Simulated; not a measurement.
# CaTiO3: candidate structures, part 4 of 4

Aim: relax 2 candidate structures of CaTiO3 by the same steps and rank them by energy.

DFT PBEsol, scalar-relativistic, plane waves, PAW. Earlier steps stand in the parts before.

### 7 Full relaxation (candidate B)

input.yaml reads:

```yaml
crystal:
  lattice:
    - [3.8426100451, 0.0, 0.0]
    - [0.0, 3.8426100451, 0.0]
    - [0.0, 0.0, 3.8426100451]
  atoms:
    - { symbol: Ca, position: [0.5, 0.5, 0.5] }
    - { symbol: Ti, position: [0.0, 0.0, 0.0] }
    - { symbol: O, position: [0.0, 0.5, 0.0] }
    - { symbol: O, position: [0.0, 0.0, 0.5] }
    - { symbol: O, position: [0.5, 0.0, 0.0] }
basis:
  ecutwfc: 420
kpoints:
  mp_grid: { grid: [8, 8, 8] }
hamiltonian:
  xc: pbesol
scf:
  occupations: { method: gaussian, width: 0.02 }
output:
  forces: true
  stress: true
  eigenvalues: true
relax:
  adjacent_minimum: "off"
  f_tol: 0.01
  max_steps: 80
  cell: { stress_tol: 0.05 }
```

On the command line:

```
$ dft run input.yaml --threads 1 --pin off --max-ram 2560MiB --backend cpu --events-out ev --progress --plain --runs-dir out
```

Standard output:

```text
Warning: RAYON_NUM_THREADS=1 ignored (pool sized by the plan → 1); use --threads N
Engine: dft, aarch64-unknown-linux-gnu
Pseudopotentials: kind: paw
Pseudopotential: Ca, paw, valence charge 10, recommended cutoff 420 eV (normal), Ca.paw
Pseudopotential: Ti, paw, valence charge 12, recommended cutoff 420 eV (normal), Ti.paw
Pseudopotential: O, paw, valence charge 6, recommended cutoff 420 eV (normal), O.paw
Functional definition: PBEsol
  exchange = pbesol_x
  correlation = pbesol_c
Crystal: 5 atoms, lattice volume = 56.739 Å³
Basis set: ecut = 420 eV, 1141 PW (Γ), exchange–correlation on 54×54×54 points (8 copies of the dense FFT grid, shifted against one another)
Bands: 25, of which v1, the nominal top of the filled ones, is band 20 counted from 1 (19 counted from 0)
Symmetry: 48 space group operations
Space group: Pm-3m (ITA 221), of the structure as read, at distance tolerance 3.8e-5 Å
k-points: 35 of 512
Non-local potential: Ca, projectors of the file, l = 0: 3, l = 1: 2, l = 2: 2
Non-local potential: Ti, projectors of the file, l = 0: 3, l = 1: 2, l = 2: 3, l = 3: 1
Non-local potential: O, projectors of the file, l = 0: 2, l = 1: 2, l = 2: 1
PAW form: soft (Blöchl's): semilocal exchange-correlation on the pseudo side does not see the compensation charge
PAW frozen core: Ca, regenerated for the run's functional, and the local potential with it (the file was generated under x = pbe(κ = 0.804, μ = 0.2195149727645171), c = pbe(β = 0.06672455060314922))
PAW frozen core: Ti, regenerated for the run's functional, and the local potential with it (the file was generated under x = pbe(κ = 0.804, μ = 0.2195149727645171), c = pbe(β = 0.06672455060314922))
PAW frozen core: O, regenerated for the run's functional, and the local potential with it (the file was generated under x = pbe(κ = 0.804, μ = 0.2195149727645171), c = pbe(β = 0.06672455060314922))
PAW one-centre angular grid: Ca, 110 points (default); XC on 64 Gauss nodes
PAW one-centre angular grid: Ti, 590 points (default); XC on 64 Gauss nodes
PAW one-centre angular grid: O, 110 points (default); XC on 64 Gauss nodes
Initial density: superposition of atomic densities (neutral atoms: chi_scale 0, normalization atom), corrected by the library's trained network
Initial wavefunctions: pseudopotential atomic-orbital guess
Functional: x = pbesol(κ = 0.804, μ = 0.12345679012345678), c = pbesol(β = 0.046)
SCF iter   1: F=—  HF=-5958.430997 eV  |F-HF|=—  |Δ(HF+E_count)|=         —  Δρ=1.72e-2  dr2=1.42e-1  ethr=1.77e-3  ⟨swp⟩=7.2  Hψ=4585  notcnv=0
preconditioner: auto → Resta (q_TF=auto, 2.574 Å⁻¹)  ε∞=5.1  [insulator: Δε(μ)=1.679 eV  Ē_g=13.318 eV  σ=0.020 eV  W_gap=1.00  n_scr=18 (ndim 8)  ℏωp=27.0 eV  f_vac=0.000  D(μ)=0.00/eV (n_scr^D=0)  ε∞_Penn≈5.1]
SCF iter   2: F=—  HF=-5958.399848 eV  |F-HF|=—  |Δ(HF+E_count)|=   3.11e-2  Δρ=3.80e-3  dr2=8.83e-3  ethr=3.55e-4  ⟨swp⟩=2.2  Hψ=1551  notcnv=0  defer=33
SCF iter   3: F=—  HF=-5958.398401 eV  |F-HF|=—  |Δ(HF+E_count)|=   1.45e-3  Δρ=1.23e-3  dr2=7.22e-4  ethr=2.21e-5  ⟨swp⟩=2.0  Hψ=1288  notcnv=0  defer=35
SCF iter   4: F=—  HF=-5958.398357 eV  |F-HF|=—  |Δ(HF+E_count)|=   4.42e-5  Δρ=1.36e-4  dr2=6.14e-6  ethr=1.80e-6  ⟨swp⟩=2.3  Hψ=1269  notcnv=0  defer=35
SCF iter   5: F=—  HF=-5958.398570 eV  |F-HF|=—  |Δ(HF+E_count)|=   2.13e-4  Δρ=2.77e-5  dr2=4.16e-7  ethr=1.54e-8  ⟨swp⟩=2.0  Hψ=1455  notcnv=0  defer=35
SCF iter   6: F=-5958.398570 eV  HF=-5958.398570 eV  |F-HF|=7.54e-9  |Δ(HF+E_count)|=   4.04e-7  Δρ=6.12e-6  dr2=3.48e-8  ethr=2.50e-10  ⟨swp⟩=8.4  Hψ=3663  notcnv=0
SCF 1 converged in 6 iterations: F = -5958.398570 eV  dr2 = 3.48e-8
relax step   1: F+E_penalty+E_count = -5958.39857023 eV  Δ(F+E_penalty+E_count) = +0.000e0 eV  max|allowed force component| = 4.316e-29 eV/Å  Δτ_max = 0.0000 Å  P = -0.240 GPa  Ω = 56.739 Å³  (6 SCF iters, dr2 threshold 1.00e-7 eV, accepted)
Crystal: 5 atoms, lattice volume = 56.680 Å³
Initial density: handed on by an earlier stage of this run
Initial wavefunctions: those handed on with the density
iter 1 solved again at ethr=1.64e-8 eV; its pass at ethr=3.10e-3 eV (dr2=6.55e-6 eV) is discarded
SCF iter   1: F=—  HF=-5958.398653 eV  |F-HF|=—  |Δ(HF+E_count)|=         —  Δρ=1.24e-4  dr2=5.70e-6  ethr=1.64e-8  ⟨swp⟩=2.2  Hψ=4647  notcnv=0
preconditioner: auto → Resta (q_TF=auto, 2.574 Å⁻¹)  ε∞=5.0  [insulator: Δε(μ)=1.890 eV  Ē_g=13.425 eV  σ=0.020 eV  W_gap=1.00  n_scr=18 (ndim 8)  ℏωp=27.0 eV  f_vac=0.000  D(μ)=0.00/eV (n_scr^D=0)  ε∞_Penn≈5.0]
SCF iter   2: F=—  HF=-5958.398863 eV  |F-HF|=—  |Δ(HF+E_count)|=   2.10e-4  Δρ=4.45e-5  dr2=7.05e-7  ethr=1.43e-8  ⟨swp⟩=2.0  Hψ=1505  notcnv=0
iter 3 did not close the SCF: its close was put off for the readings that it lacked (scf_convergence_deferred on its scf_iter line)
SCF iter   3: F=-5958.398863 eV  HF=-5958.398863 eV  |F-HF|=3.07e-9  |Δ(HF+E_count)|=   9.20e-8  Δρ=1.33e-5  dr2=6.88e-8  ethr=1.76e-9  ⟨swp⟩=2.7  Hψ=1463  notcnv=0
iter 4 did not close the SCF: its close was put off for the readings that it lacked (scf_convergence_deferred on its scf_iter line)
SCF iter   4: F=-5958.398863 eV  HF=-5958.398863 eV  |F-HF|=6.05e-10  |Δ(HF+E_count)|=   5.70e-9  Δρ=2.85e-6  dr2=3.92e-9  ethr=1.72e-10  ⟨swp⟩=2.6  Hψ=1517  notcnv=0
iter 5 did not close the SCF: its close was put off for the readings that it lacked (scf_convergence_deferred on its scf_iter line)
SCF iter   5: F=-5958.398863 eV  HF=-5958.398863 eV  |F-HF|=5.09e-11  |Δ(HF+E_count)|=   1.21e-9  Δρ=5.95e-7  dr2=1.15e-10  ethr=9.80e-12  ⟨swp⟩=2.3  Hψ=1418  notcnv=0
SCF iter   6: F=-5958.398863 eV  HF=-5958.398863 eV  |F-HF|=2.73e-12  |Δ(HF+E_count)|=  8.19e-11  Δρ=1.08e-7  dr2=5.89e-12  ethr=1.00e-12  ⟨swp⟩=1.2  Hψ=1934  notcnv=0
SCF 2 converged in 6 iterations: F = -5958.398863 eV  dr2 = 5.89e-12
relax step   2: F+E_penalty+E_count = -5958.39886332 eV  Δ(F+E_penalty+E_count) = -2.931e-4 eV  max|allowed force component| = 7.634e-29 eV/Å  Δτ_max = 0.0000 Å  P = -0.038 GPa  Ω = 56.680 Å³  energy of the carried Pulay correction = +2.425e-4 eV  (6 SCF iters, dr2 threshold 1.44e-7 eV, accepted)
Initial wavefunctions: pseudopotential atomic-orbital guess (no wavefunctions were taken with the density)
iter 1 solved again at ethr=6.64e-8 eV; its pass at ethr=3.10e-3 eV (dr2=2.66e-5 eV) is discarded
SCF iter   1: F=—  HF=-5958.398290 eV  |F-HF|=—  |Δ(HF+E_count)|=         —  Δρ=2.05e-5  dr2=9.18e-8  ethr=6.64e-8  ⟨swp⟩=3.0  Hψ=6699  notcnv=0
preconditioner: auto → Resta (q_TF=auto, 2.574 Å⁻¹)  ε∞=5.0  [insulator: Δε(μ)=1.889 eV  Ē_g=13.425 eV  σ=0.020 eV  W_gap=1.00  n_scr=18 (ndim 8)  ℏωp=27.0 eV  f_vac=0.000  D(μ)=0.00/eV (n_scr^D=0)  ε∞_Penn≈5.0]
SCF iter   2: F=—  HF=-5958.398502 eV  |F-HF|=—  |Δ(HF+E_count)|=   2.13e-4  Δρ=8.94e-6  dr2=1.82e-8  ethr=2.29e-10  ⟨swp⟩=3.0  Hψ=1677  notcnv=0
SCF iter   3: F=—  HF=-5958.398502 eV  |F-HF|=—  |Δ(HF+E_count)|=   1.88e-9  Δρ=5.62e-6  dr2=6.12e-9  ethr=4.55e-11  ⟨swp⟩=1.0  Hψ=875  notcnv=0
iter 4 did not close the SCF: its close was put off for the readings that it lacked (scf_convergence_deferred on its scf_iter line)
SCF iter   4: F=-5958.398502 eV  HF=-5958.398502 eV  |F-HF|=8.19e-12  |Δ(HF+E_count)|=   1.65e-9  Δρ=4.09e-7  dr2=1.90e-11  ethr=1.53e-11  ⟨swp⟩=2.3  Hψ=1147  notcnv=0
iter 5 did not close the SCF: its close was put off for the readings that it lacked (scf_convergence_deferred on its scf_iter line)
SCF iter   5: F=-5958.398502 eV  HF=-5958.398502 eV  |F-HF|=1.82e-12  |Δ(HF+E_count)|=  6.37e-12  Δρ=1.08e-7  dr2=1.42e-12  ethr=1.00e-12  ⟨swp⟩=1.1  Hψ=877  notcnv=0
iter 6 did not close the SCF: its close was put off for the readings that it lacked (scf_convergence_deferred on its scf_iter line)
SCF iter   6: F=-5958.398502 eV  HF=-5958.398502 eV  |F-HF|=9.09e-13  |Δ(HF+E_count)|=  1.82e-12  Δρ=2.34e-8  dr2=2.15e-13  ethr=1.00e-12  ⟨swp⟩=1.0  Hψ=875  notcnv=0
iter 7 did not close the SCF: its close was put off for the readings that it lacked (scf_convergence_deferred on its scf_iter line)
SCF iter   7: F=-5958.398502 eV  HF=-5958.398502 eV  |F-HF|=1.82e-12  |Δ(HF+E_count)|=  1.82e-12  Δρ=7.27e-9  dr2=1.52e-14  ethr=1.00e-12  ⟨swp⟩=1.0  Hψ=875  notcnv=0
SCF iter   8: F=-5958.398502 eV  HF=-5958.398502 eV  |F-HF|=0.00e0  |Δ(HF+E_count)|=  1.82e-12  Δρ=2.95e-9  dr2=3.59e-15  ethr=1.00e-12  ⟨swp⟩=1.7  Hψ=2004  notcnv=0
SCF 3 converged in 8 iterations: F = -5958.398502 eV  dr2 = 3.59e-15
relax step   3: F+E_penalty+E_count = -5958.39850223 eV  Δ(F+E_penalty+E_count) = +3.611e-4 eV  max|allowed force component| = 2.227e-29 eV/Å  Δτ_max = 0.0000 Å  P = -0.046 GPa  Ω = 56.680 Å³  stress off target by 4.59e-2 GPa  SCF on the basis re-selected at this cell (its energy is not comparable with the rows above)  (8 SCF iters)
basis re-selected at this cell: Δ(F+E_penalty+E_count) = +3.611e-4 eV, ΔP = -0.008 GPa vs the last step (what re-selecting the basis moved, of the pressure what is left beyond the Pulay correction that the steps carried, after the strain that the cell walked since its last selection, with what the two solves' SCF thresholds leave and, on support functions, any second-order correction that the steps lacked; it is no measure of the basis error at this ecutwfc). This SCF's stress stands 4.59e-2 GPa from its target on what of the cell is left free (relax.cell.stress_tol is 5.00e-2 GPa) and its largest allowed force component is 2.23e-29 eV/Å (relax.f_tol is 1.00e-2 eV/Å): within both
SCF converged after 8 iterations
Free energy (F): -5958.398502 eV
Harris-Foulkes:  -5958.398502 eV  (|F-HF|=0.00e0)
Internal energy: -5958.398502 eV  (E = F + TS)
E sigma→0 (E₀):  -5958.398502 eV
Fermi energy:    10.374760 eV
--- Per-component energies (eV) ---
  E_band       = -274.203772
  E_kinetic    = 1078.025854
  E_local      = -2433.925324  (includes V_loc(G=0)·N_el)
  E_nonlocal   = 212.255466
  E_hartree    = 892.253259
  E_xc         = -454.542801
  E_vxc        = -576.934724  (∫ρ·V_xc dr)
  E_paw        = -2313.584591  (= ΣΔE_a)
  E_vpaw       = -338.139066  (= ΣTr[D̂ρ^β])
  E_aug_tail   = 0.007506  (compensation charges beyond the density's cutoff)
  E_ewald      = -2939.251913
  E_core_change = 0.364042  (= ΣΔE_core)
  E_smearing   = -0.000000  (= −TS)
  E_closure    = -0.000000  (closes the sum)
  Σ components = -5958.398502   (vs F -5958.398502, Δ=0.00e0)
--- Forces (eV/Å), atoms counted from 1 ---
  atom   1  Ca     0.00000000    -0.00000000    -0.00000000
  atom   2  Ti    -0.00000000    -0.00000000    -0.00000000
  atom   3  O      0.00000000     0.00000000    -0.00000000
  atom   4  O      0.00000000     0.00000000     0.00000000
  atom   5  O      0.00000000     0.00000000     0.00000000
  max |Σ_I F_I| component: 5.69e-29 eV/Å
--- Stress (GPa, compression-positive) ---
       -0.045902      -0.000000       0.000000
       -0.000000      -0.045902      -0.000000
        0.000000      -0.000000      -0.045902
  P = ⅓ Tr σ = -0.0459 GPa (-0.459 kbar)
--- Band table (eV; the first three rows and the last of 35) ---
  k-point 0: bands = ["-46.5730", "-29.5906", "-22.9863", "-22.9863", "-22.9863", "-10.6367", "-10.6367", "-10.6367", "-8.2104", "-7.0829", "-7.0829", "6.2722", "6.2722", "6.2722", "8.1925", "8.1925", "8.1925", "8.9874", "8.9874", "8.9874", "11.3191", "11.3191", "11.3191", "13.9643", "13.9643"]
  k-point 1: bands = ["-46.5728", "-29.5896", "-22.9996", "-22.9857", "-22.9857", "-10.6844", "-10.6349", "-10.6349", "-8.1047", "-7.0765", "-7.0285", "6.0886", "6.2772", "6.2772", "7.9700", "7.9700", "8.0503", "8.4588", "8.8958", "8.8958", "11.3477", "11.7042", "11.7042", "14.0580", "14.2259"]
  k-point 2: bands = ["-46.5721", "-29.5871", "-23.0314", "-22.9843", "-22.9843", "-10.7914", "-10.6304", "-10.6304", "-7.8515", "-7.0612", "-6.8934", "5.6225", "6.3063", "6.3063", "7.4756", "7.4756", "7.4990", "7.7393", "8.7823", "8.7823", "11.4191", "12.4825", "12.4825", "14.1115", "14.7341"]
  k-point 34: bands = ["-46.5678", "-29.5692", "-23.0686", "-23.0686", "-23.0686", "-10.7260", "-10.7260", "-10.7260", "-6.6029", "-6.6029", "-6.6029", "4.6559", "4.8835", "4.8835", "4.8835", "5.0110", "5.0110", "9.4304", "9.4304", "9.4304", "14.1386", "14.1386", "14.1386", "15.2118", "15.2118"]
--- Relaxed structure (2 steps of the walk, 2 accepted, 1 SCFs on fresh bases) ---
  F+E_penalty+E_count = -5958.39850223 eV   max|allowed force component| = 2.227e-29 eV/Å   (the final SCF, on the basis selected at the relaxed cell)
  cell:  # Å, volume = 56.6804 Å³
    - [3.84129553560399, 3.209883240645393e-35, -3.209883240645393e-35]
    - [3.209883240645393e-35, 3.84129553560399, 1.6049416203226965e-35]
    - [-3.209883240645393e-35, 1.6049416203226965e-35, 3.84129553560399]
  atoms:
    - { symbol: Ca, position: [0.49999999999999994, 0.49999999999999994, 0.49999999999999994] }
    - { symbol: Ti, position: [-2.610435357552866e-38, 1.305217678776433e-38, -3.099891987094028e-38] }
    - { symbol: O, position: [1.0441741430211439e-37, 0.49999999999999994, -1.468369888623516e-38] }
    - { symbol: O, position: [-2.61043535755291e-38, 1.305217678776455e-38, 0.49999999999999994] }
    - { symbol: O, position: [0.49999999999999994, -3.263044196941221e-39, -1.468369888623516e-38] }
```

Run time: 8.1 s. Hardware: 1 thread of Arm Neoverse V2, shared host; peak memory 0.35 GiB.

The steps of the relaxation:

```
step  energy from step 1 (eV/cell)  largest force component (eV/Å)  pressure (GPa)  volume (Å³)
   1                        0.0000                          0.0000           -0.24        56.74
   2                       -0.0003                          0.0000           -0.04        56.68
   3                        0.0001                          0.0000           -0.05        56.68
```

Step 1 is the start. Step 3 repeats the geometry before it on a plane-wave basis chosen anew for that cell, so its energy need not be comparable with the rows above.

|  | before | after | change |
| --- | --- | --- | --- |
| a (Å) | 3.843 | 3.841 | 0.0 % |
| b (Å) | 3.843 | 3.841 | 0.0 % |
| c (Å) | 3.843 | 3.841 | 0.0 % |
| volume (Å³/atom) | 11.35 | 11.34 | -0.1 % |
| shortest distance (Å) | 1.921 | 1.921 | 0.0 % |
| space group (0.01 Å) | Pm-3m | Pm-3m | same |

Forces and stress were held to the start's 48 operations: a distortion of lower symmetry was not tested.

### 8 Ranking

This closing draws on all 4 parts.

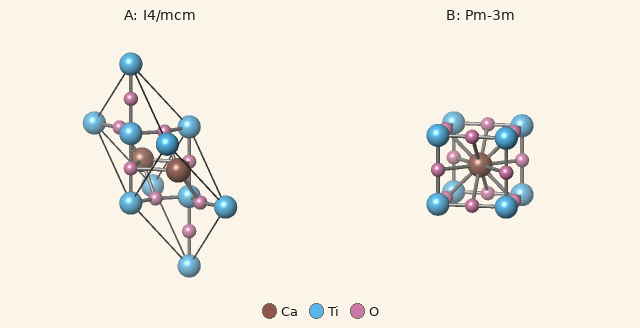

The relaxed structures, one cell each, at one scale.

Formation energies count from the elements, computed with the same settings in runs not shown here.

```
candidate                                                              start  space group at the end  atoms  volume (Å³/atom)  energy above the lowest (meV/atom)  gap on the mesh (eV)  formation energy (eV/atom)
        A  structure listed in a database for this formula (I4/mcm, No. 140)                  I4/mcm     10             11.05                                 0.0                  2.38                      -3.235
        B   structure listed in a database for this formula (Pm-3m, No. 221)                   Pm-3m      5             11.34                                51.4                  1.89                      -3.184
```

**Reading.** The lowest is A, in I4/mcm; B follows 51 meV/atom higher. Other structures, not tried here, may lie lower. With -3.24 eV/atom the lowest lies under the elements, which doesn't yet make it stable against other compounds of them.
